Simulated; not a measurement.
# Single-point calculation, with input and output: VS₂

- system: VS₂ (P-3m1, 3 atoms in the cell)
- method: DFT, PBE, PAW with the program's default frozen-core files, scalar-relativistic, spin-polarised

The structure derives from a Materials Project entry. It belongs to a series of runs on one base structure; here: field of 3000 T on the spins, PAW files. Figures and captions count atoms from 1; the log counts them from 0 in places.

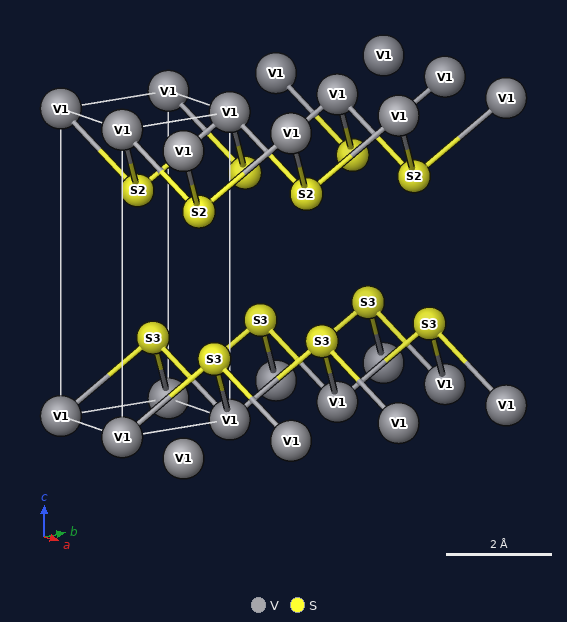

The structure as given in the input (ball-and-stick view of the cell of the calculation, repeated 2 × 3 × 1, seen slightly off an axis; atoms are numbered from 1 in the order of the input). An atom can appear more than once, as a periodic image. Near neighbours in the periodic cell (some may lie outside the picture): V has 6 S at 2.36 Å; S has 3 V at 2.36 Å.

Summary

| quantity | value |
| --- | --- |
| outcome | converged |
| space group (tolerance 0.01 Å) | P-3m1 (164) |
| electrons treated | 25 |
| free energy | −4719.2576 eV |
| Fermi energy | 8.259 eV |
| net moment of the cell | 1.00 μB |
| integrated absolute moment | 1.25 μB |
| pressure | 0.22 GPa |
| largest force (length of the vector) | 0.086 eV/Å |
| hardware | 2 threads of Arm Neoverse V2, 24 GiB of memory available, shared host |
| wall time | 5.8 s (CPU time 11 s) |
| peak memory | 0.37 GiB |

Input
```yaml
crystal:
  lattice:
    - [3.2696652275, 0.0, 0.0]
    - [-1.6348326138, 2.8316131489, 0.0]
    - [0.0, 0.0, 5.93307177]
  atoms:
    - { symbol: V, position: [0.0, 0.0, 0.0], spin: -0.6 }
    - { symbol: S, position: [0.6666666667, 0.3333333333, 0.76062333] }
    - { symbol: S, position: [0.3333333333, 0.6666666667, 0.23937667] }
magnetization:
  spin_polarized: true
  magnetic_field: 3000
kpoints:
  mp_grid: { grid: [9, 9, 5] }
scf:
  occupations: { method: fermi_dirac, width: 0.05 }
  convergence: { dr2_threshold: 1.0e-10 }
  lower_state_search: "off"
hamiltonian:
  xc: pbe
  pseudopotentials: { kind: paw }
output:
  forces: true
  stress: true
  eigenvalues: true
  write_density: true
  write_potential: true
  elf: true
  volumetric_format: npy
```

Launched with:
```bash
dft run input.yaml --threads 2 --pin off --max-ram 6144MiB --backend cpu --events-out ev --progress --plain --runs-dir out
```

What the program printed
```
Engine: dft, aarch64-unknown-linux-gnu
Pseudopotentials: kind: paw
Pseudopotential: V, paw, valence charge 13, recommended cutoff 420 eV (normal), V.paw
Pseudopotential: S, paw, valence charge 6, recommended cutoff 420 eV (normal), S.paw
Functional definition: PBE
  parameter kappa = 0.804
  parameter beta = 0.06672455060314922
  exchange = pbe_x(kappa = kappa, mu = beta*pi^2/3)
  correlation = pbe_c(beta = beta)
Crystal: 3 atoms, lattice volume = 54.931 Å³
Basis set: ecut = 420 eV, 1087 PW (Γ), exchange–correlation on 48×48×80 points (8 copies of the dense FFT grid, shifted against one another)
Bands: 17, of which v1, the nominal top of the filled ones, is band 13 counted from 1 (12 counted from 0)
Symmetry: 12 space group operations
Space group: P-3m1 (ITA 164), of the structure as read, at distance tolerance 3.8e-5 Å
Magnetic group: BNS 164.85 (UNI 1315), of the structure as read, at distance tolerance 3.8e-5 Å
k-points: 50 of 405
Non-local potential: V, projectors of the file, l = 0: 3, l = 1: 2, l = 2: 3, l = 3: 1
Non-local potential: S, projectors of the file, l = 0: 2, l = 1: 2, l = 2: 2
PAW form: soft (Blöchl's): semilocal exchange-correlation on the pseudo side does not see the compensation charge
PAW one-centre angular grid: V, 590 points (default); XC on 64 Gauss nodes
PAW one-centre angular grid: S, 110 points (default); XC on 64 Gauss nodes
Initial density: superposition of atomic densities (chi_scale 0.1, normalization cell, long waves kept (reshape's long-wave potential 0.05 eV rms))
Starting moments: Σ|m| = 0.6 μB on 1 of 3 sites
Magnetic field: 3000 T along the axis of the moments, on the spin alone (173.6515 meV per μB along it)
Initial wavefunctions: pseudopotential atomic-orbital guess
Functional: x = pbe(κ = 0.804, μ = 0.2195149727645171), c = pbe(β = 0.06672455060314922)
SCF iter   1: F=—  HF=-4719.751298 eV  |F-HF|=—  |Δ(HF+E_count)|=         —  Δρ=2.96e-2 (↑2.96e-2 ↓2.67e-2)  dr2=3.25e0  dr2_m=1.80e-1  M=0.010 μB ∫|m|=0.305 μB  β_m=0.30  ethr=3.10e-3  ⟨swp⟩=5.7  Hψ=8694  notcnv=0
preconditioner: auto → Kerker (q_TF=auto, 2.393 Å⁻¹)  [metal: Δε(μ)=0.016 eV  Ē_g=7.042 eV  σ=0.050 eV  W_gap=0.08  n_scr=10 (ndim 8)  ℏωp=20.7 eV  f_vac=0.002  D(μ)=3.48/eV (n_scr^D=36)]
spin=Collinear: Kerker preconditioning applied to the charge; magnetization (m = ρ↑ − ρ↓) channel mixes plain (no charge-response kernel on spin).
SCF iter   2: F=—  HF=-4719.499957 eV  |F-HF|=—  |Δ(HF+E_count)|=   2.51e-1  Δρ=2.70e-2 (↑2.15e-2 ↓2.70e-2)  dr2=1.68e0  dr2_m=1.65e-1  M=0.148 μB ∫|m|=0.219 μB  β_m=0.30  ethr=3.10e-3  ⟨swp⟩=1.3  Hψ=2536  notcnv=0
SCF iter   3: F=—  HF=-4719.174177 eV  |F-HF|=—  |Δ(HF+E_count)|=   3.26e-1  Δρ=2.22e-2 (↑2.22e-2 ↓1.43e-2)  dr2=5.57e-1  dr2_m=1.48e-1  M=0.264 μB ∫|m|=0.271 μB  β_m=0.30  ethr=3.10e-3  ⟨swp⟩=2.0  Hψ=2800  notcnv=0
SCF iter   4: F=—  HF=-4719.112617 eV  |F-HF|=—  |Δ(HF+E_count)|=   6.16e-2  Δρ=1.78e-2 (↑1.78e-2 ↓1.71e-2)  dr2=7.88e-2  dr2_m=1.42e-1  M=0.389 μB ∫|m|=0.392 μB  β_m=0.30  ethr=2.23e-3  ⟨swp⟩=2.0  Hψ=2701  notcnv=0
SCF iter   5: F=—  HF=-4719.125537 eV  |F-HF|=—  |Δ(HF+E_count)|=   1.29e-2  Δρ=1.59e-2 (↑1.59e-2 ↓1.58e-2)  dr2=1.53e-2  dr2_m=1.26e-1  M=0.486 μB ∫|m|=0.488 μB  β_m=0.30  ethr=3.15e-4  ⟨swp⟩=2.7  Hψ=3488  notcnv=0
SCF iter   6: F=—  HF=-4719.146310 eV  |F-HF|=—  |Δ(HF+E_count)|=   2.08e-2  Δρ=1.50e-2 (↑1.50e-2 ↓1.46e-2)  dr2=4.22e-3  dr2_m=1.10e-1  M=0.569 μB ∫|m|=0.569 μB  β_m=1.00  ethr=6.13e-5  ⟨swp⟩=2.1  Hψ=2530  notcnv=0
SCF iter   7: F=—  HF=-4719.176140 eV  |F-HF|=—  |Δ(HF+E_count)|=   2.98e-2  Δρ=7.17e-3 (↑7.17e-3 ↓7.13e-3)  dr2=3.99e-4  dr2_m=2.56e-2  M=0.722 μB ∫|m|=0.723 μB  β_m=1.00  ethr=1.69e-5  ⟨swp⟩=2.0  Hψ=3448  notcnv=0
SCF iter   8: F=—  HF=-4719.192855 eV  |F-HF|=—  |Δ(HF+E_count)|=   1.67e-2  Δρ=4.50e-3 (↑4.50e-3 ↓4.24e-3)  dr2=3.63e-4  dr2_m=9.45e-3  M=0.797 μB ∫|m|=0.809 μB  β_m=0.30  ethr=1.60e-6  ⟨swp⟩=2.3  Hψ=3116  notcnv=0
Mixer restart at iter 8: flushing history
spin-set hold released at iteration 8 (site moments contracting): the magnetisation degrees of freedom join the quasi-Newton model from the next iteration; the mixer history was flushed
SCF iter   9: F=—  HF=-4719.213259 eV  |F-HF|=—  |Δ(HF+E_count)|=   2.04e-2  Δρ=5.04e-3 (↑5.04e-3 ↓4.77e-3)  dr2=3.03e-4  dr2_m=1.20e-2  M=0.826 μB ∫|m|=0.851 μB  β_m=0.43  ethr=1.45e-6  ⟨swp⟩=2.0  Hψ=3134  notcnv=0
SCF iter  10: F=—  HF=-4719.248105 eV  |F-HF|=—  |Δ(HF+E_count)|=   3.48e-2  Δρ=4.36e-3 (↑4.36e-3 ↓4.00e-3)  dr2=2.22e-4  dr2_m=8.69e-3  M=0.923 μB ∫|m|=1.034 μB  β_m=0.82  ethr=1.21e-6  ⟨swp⟩=3.2  Hψ=3894  notcnv=0
SCF iter  11: F=—  HF=-4719.257621 eV  |F-HF|=—  |Δ(HF+E_count)|=   9.52e-3  Δρ=7.62e-4 (↑7.62e-4 ↓4.67e-4)  dr2=8.36e-4  dr2_m=5.96e-5  M=1.003 μB ∫|m|=1.243 μB  β_m=0.77  ethr=8.86e-7  ⟨swp⟩=3.1  Hψ=4267  notcnv=0
SCF iter  12: F=—  HF=-4719.257865 eV  |F-HF|=—  |Δ(HF+E_count)|=   2.45e-4  Δρ=1.48e-3 (↑1.48e-3 ↓5.49e-4)  dr2=3.22e-3  dr2_m=1.16e-4  M=1.000 μB ∫|m|=1.244 μB  β_m=0.53  ethr=8.86e-7  ⟨swp⟩=2.0  Hψ=3504  notcnv=0  recentre
SCF iter  13: F=—  HF=-4719.257574 eV  |F-HF|=—  |Δ(HF+E_count)|=   2.91e-4  Δρ=1.46e-4 (↑1.46e-4 ↓1.46e-4)  dr2=4.92e-6  dr2_m=8.74e-6  M=1.002 μB ∫|m|=1.246 μB  β_m=0.77  ethr=8.86e-7  ⟨swp⟩=2.0  Hψ=2893  notcnv=0
SCF iter  14: F=—  HF=-4719.257593 eV  |F-HF|=—  |Δ(HF+E_count)|=   1.90e-5  Δρ=2.71e-5 (↑2.71e-5 ↓2.59e-5)  dr2=1.60e-7  dr2_m=3.01e-7  M=1.003 μB ∫|m|=1.253 μB  β_m=0.76  ethr=1.97e-8  ⟨swp⟩=2.4  Hψ=3233  notcnv=0
SCF iter  15: F=—  HF=-4719.257592 eV  |F-HF|=—  |Δ(HF+E_count)|=   1.33e-6  Δρ=6.06e-6 (↑6.06e-6 ↓4.64e-6)  dr2=5.17e-8  dr2_m=5.82e-9  M=1.003 μB ∫|m|=1.253 μB  β_m=0.88  ethr=6.41e-10  ⟨swp⟩=2.0  Hψ=2915  notcnv=0
SCF iter  16: F=—  HF=-4719.257592 eV  |F-HF|=—  |Δ(HF+E_count)|=   3.72e-8  Δρ=1.16e-6 (↑1.16e-6 ↓1.13e-6)  dr2=2.81e-9  dr2_m=1.86e-10  M=1.003 μB ∫|m|=1.253 μB  β_m=0.94  ethr=2.07e-10  ⟨swp⟩=2.6  Hψ=2888  notcnv=0
SCF iter  17: F=—  HF=-4719.257592 eV  |F-HF|=—  |Δ(HF+E_count)|=   3.84e-9  Δρ=3.22e-7 (↑3.22e-7 ↓2.84e-7)  dr2=2.53e-10  dr2_m=1.19e-11  M=1.003 μB ∫|m|=1.253 μB  β_m=0.97  ethr=1.12e-11  ⟨swp⟩=2.0  Hψ=2416  notcnv=0
SCF iter  18: F=—  HF=-4719.257592 eV  |F-HF|=—  |Δ(HF+E_count)|=  3.97e-10  Δρ=3.26e-7 (↑3.26e-7 ↓2.89e-7)  dr2=3.35e-10  dr2_m=9.12e-13  M=1.003 μB ∫|m|=1.253 μB  β_m=0.97  ethr=1.00e-12  ⟨swp⟩=6.0  Hψ=7441  notcnv=0
SCF iter  19: F=-4719.257592 eV  HF=-4719.257592 eV  |F-HF|=1.82e-12  |Δ(HF+E_count)|=  1.27e-11  Δρ=3.31e-8 (↑3.31e-8 ↓2.77e-8)  dr2=3.70e-12  dr2_m=1.14e-13  M=1.003 μB ∫|m|=1.253 μB  ethr=1.00e-12  ⟨swp⟩=4.3  Hψ=7250  notcnv=0
SCF 1 converged in 19 iterations: F = -4719.257592 eV  dr2 = 3.70e-12
  greatest PAW one-centre occupation: 1.000 electrons in one spin orbital (limit 2), on the V atom at site 0 (counted from 0), in its partial waves of l = 0
```

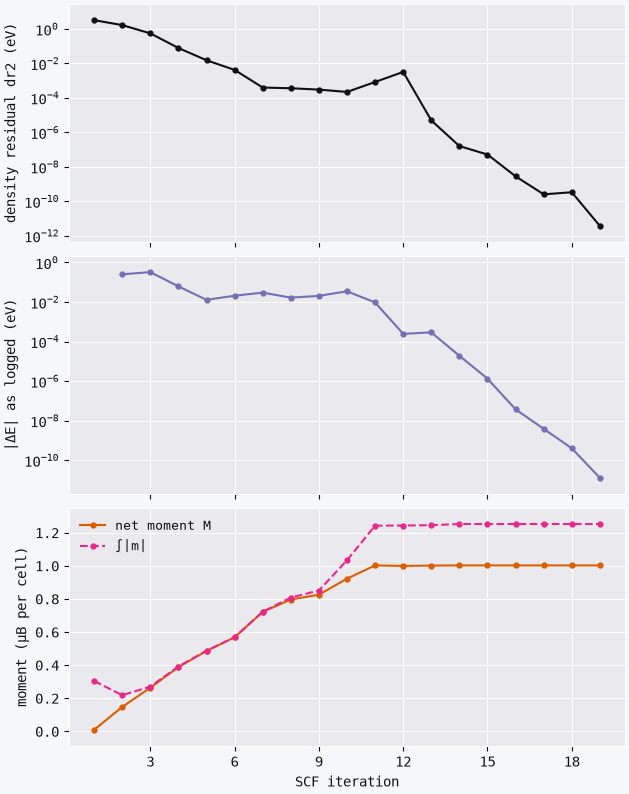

Convergence of the self-consistent field: density residual dr2, size of the energy change and magnetic moment against the SCF iteration. The residual falls unevenly and jumps up by a factor of two or more 2 times on the way down. The net moment goes from 0.0 to 1.0 μB per cell.

```
SCF converged after 19 iterations
Magnetization: 1.0028 μB (13.0014 up, 11.9986 down)
Absolute magnetization: 1.2522 μB (∫|ρ↑−ρ↓|, with the PAW one-centre terms)
Spin contamination: 0.0414 ħ² per cell (⟨S²⟩ above its minimum at these occupations)
Per-site moments (μB) at R_I (Å): [(0.8934486699192862, 0.9744651339021521), (-0.03798932879539498, 0.9744651339021521), (-0.037989328795395065, 0.9744651339021525)]
Free energy (F): -4719.257592 eV
Harris-Foulkes:  -4719.257592 eV  (|F-HF|=1.82e-12)
Internal energy: -4719.250050 eV  (E = F + TS)
E sigma→0 (E₀):  -4719.253821 eV
Entropy (-TS):   -0.007541 eV (-2.514 meV/atom)
Fermi energy:    8.259054 eV
--- Per-component energies (eV) ---
  E_band       = -245.398658
  E_kinetic    = 548.626810
  E_local      = -2092.931690  (includes V_loc(G=0)·N_el)
  E_nonlocal   = 10.325191
  E_hartree    = 917.441583
  E_xc         = -324.521767
  E_vxc        = -340.037984  (∫ρ·V_xc dr)
  E_paw        = -2312.439102  (= ΣΔE_a)
  E_vpaw       = -206.090363  (= ΣTr[D̂ρ^β])
  E_aug_tail   = 0.000270  (compensation charges beyond the density's cutoff)
  E_zeeman     = -0.174134  (= −μ_B·B·M)
  E_ewald      = -1465.577212
  E_smearing   = -0.007541  (= −TS)
  E_closure    = 0.000000  (closes the sum)
  Σ components = -4719.257592   (vs F -4719.257592, Δ=0.00e0)
--- Forces (eV/Å), atoms counted from 1 ---
  atom   1  V      0.00000000     0.00000000     0.00000000
  atom   2  S     -0.00000000     0.00000000    -0.08551884
  atom   3  S      0.00000000    -0.00000000     0.08551884
  max |Σ_I F_I| component: 9.25e-18 eV/Å
--- Stress (GPa, compression-positive) ---
       -0.504991      -0.000000       0.000000
       -0.000000      -0.504991       0.000000
       -0.000000       0.000000       1.663632
  P = ⅓ Tr σ = 0.2179 GPa (2.179 kbar)
--- Band table (eV; the first three rows and the last of 100) ---
  k-point 0 ↑: bands = ["-57.1981", "-31.0168", "-31.0168", "-30.9700", "-6.2663", "-4.6375", "2.2119", "4.9328", "4.9328", "7.4299", "7.4299", "7.4525", "7.7596", "8.3128", "8.3128", "11.1749", "11.1749"]
  k-point 1 ↑: bands = ["-57.1981", "-31.0168", "-31.0168", "-30.9701", "-6.1988", "-4.7624", "2.5187", "4.9385", "4.9385", "6.6032", "7.4276", "7.4276", "8.1957", "8.2787", "8.2787", "11.2326", "11.2326"]
  k-point 2 ↑: bands = ["-57.1981", "-31.0168", "-31.0168", "-30.9701", "-6.0625", "-4.9870", "3.1855", "4.9478", "4.9478", "5.5681", "7.4239", "7.4239", "8.2253", "8.2253", "8.4098", "11.3255", "11.3255"]
  k-point 49 ↓: bands = ["-55.8390", "-29.8193", "-29.8193", "-29.4872", "-3.7218", "-3.7218", "3.6771", "3.6771", "4.0109", "5.1021", "5.8126", "5.8126", "9.6863", "9.7589", "9.7589", "11.5851", "11.5851"]
```

File rho_z.tsv
```
# z_ang	rho[e/angstrom^3]	rho_spin[e/angstrom^3]
# format = dft-planar-average/11
# lattice	3.269665228	0.000000000	0.000000000
# lattice	-1.634832614	2.831613149	0.000000000
# lattice	0.000000000	0.000000000	5.933071770
# sites	3
# site	23	0.000000000	0.000000000	0.000000000
# site	16	1.634832614	0.943871050	4.512832807
# site	16	-0.000000000	1.887742099	1.420238963
0.000000	1.452693e0	1.114904e-1
0.148327	1.347069e0	9.972857e-2
0.296654	1.082018e0	7.505538e-2
0.444980	7.825791e-1	5.326823e-2
0.593307	5.670882e-1	3.751502e-2
0.741634	4.740230e-1	2.445880e-2
0.889961	4.613087e-1	1.420372e-2
1.038288	4.654399e-1	6.926173e-3
1.186614	4.552491e-1	1.394962e-3
1.334941	4.337970e-1	-2.541175e-3
1.483268	4.141470e-1	-4.567915e-3
1.631595	3.985318e-1	-4.271564e-3
1.779922	3.735735e-1	-2.244098e-3
1.928248	3.265218e-1	8.384955e-5
2.076575	2.600108e-1	1.559821e-3
2.224902	1.896383e-1	2.032954e-3
2.373229	1.301675e-1	1.921398e-3
2.521556	8.759719e-2	1.644477e-3
2.669882	6.058266e-2	1.387290e-3
2.818209	4.597443e-2	1.222630e-3
2.966536	4.135855e-2	1.164266e-3
3.114863	4.597443e-2	1.222630e-3
3.263189	6.058266e-2	1.387290e-3
3.411516	8.759719e-2	1.644477e-3
3.559843	1.301675e-1	1.921398e-3
3.708170	1.896383e-1	2.032954e-3
3.856497	2.600108e-1	1.559821e-3
4.004823	3.265218e-1	8.384955e-5
4.153150	3.735735e-1	-2.244098e-3
4.301477	3.985318e-1	-4.271564e-3
4.449804	4.141470e-1	-4.567915e-3
4.598131	4.337970e-1	-2.541175e-3
4.746457	4.552491e-1	1.394962e-3
4.894784	4.654399e-1	6.926173e-3
5.043111	4.613087e-1	1.420372e-2
5.191438	4.740230e-1	2.445880e-2
5.339765	5.670882e-1	3.751502e-2
5.488091	7.825791e-1	5.326823e-2
5.636418	1.082018e0	7.505538e-2
5.784745	1.347069e0	9.972857e-2
```

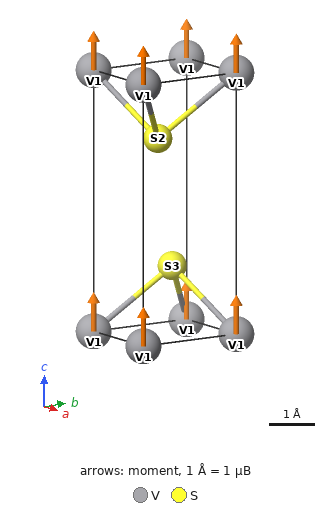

Magnetic moments of the sites as orange arrows (ball-and-stick view of the cell of the calculation, seen slightly off an axis; atoms are numbered from 1 in the order of the input); small moments hardly show. The run is collinear, so the axis drawn is arbitrary. Site moments: V1 (0.89 μB). They are counted near the atoms and needn't add up to the moment of the cell.

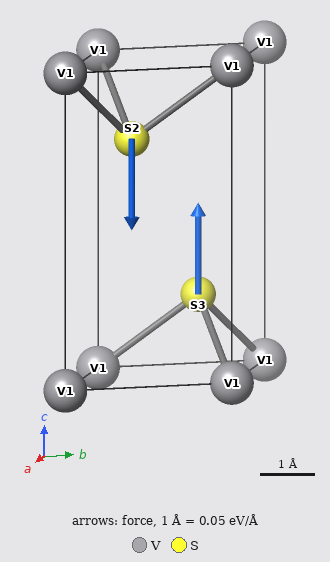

Forces on the atoms as blue arrows (ball-and-stick view of the cell of the calculation, seen slightly off an axis; atoms are numbered from 1 in the order of the input). The largest act on S2, S3 (0.09 eV/Å). The geometry is not a stationary point of this energy.

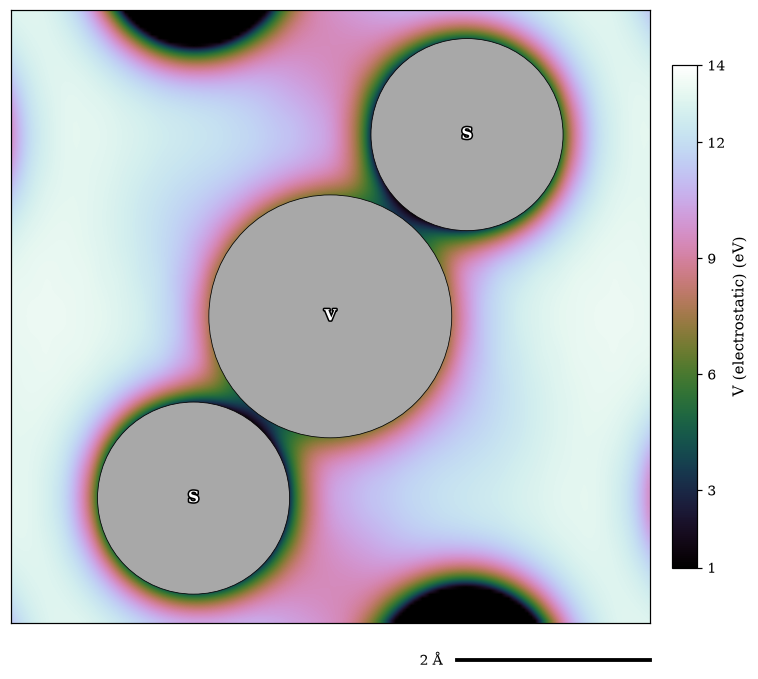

Electrostatic potential energy of an electron on the (110) plane of the conventional cell. Grey discs, where drawn, cover atomic cores. Outside the cores the potential energy rises away from the atoms and is highest about 2.4 Å from the nearest atoms; outside the discs it spans about 12 eV, and its zero is arbitrary. Core electrons are frozen (PAW), so the fields are smoothed inside the atomic spheres.

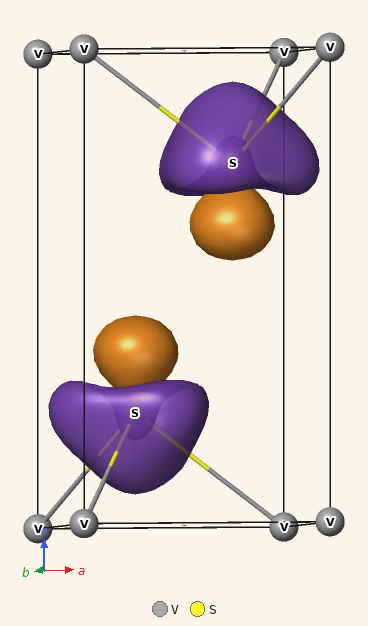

Isosurfaces of the magnetisation density (up minus down) at +0.01 (orange) and −0.01 e/Å³ (purple), seen at an oblique angle. Sticks mark near contacts. The outline is the cell set on symmetry axes. The cell of the calculation (3 atoms) carries 1.0 μB net.
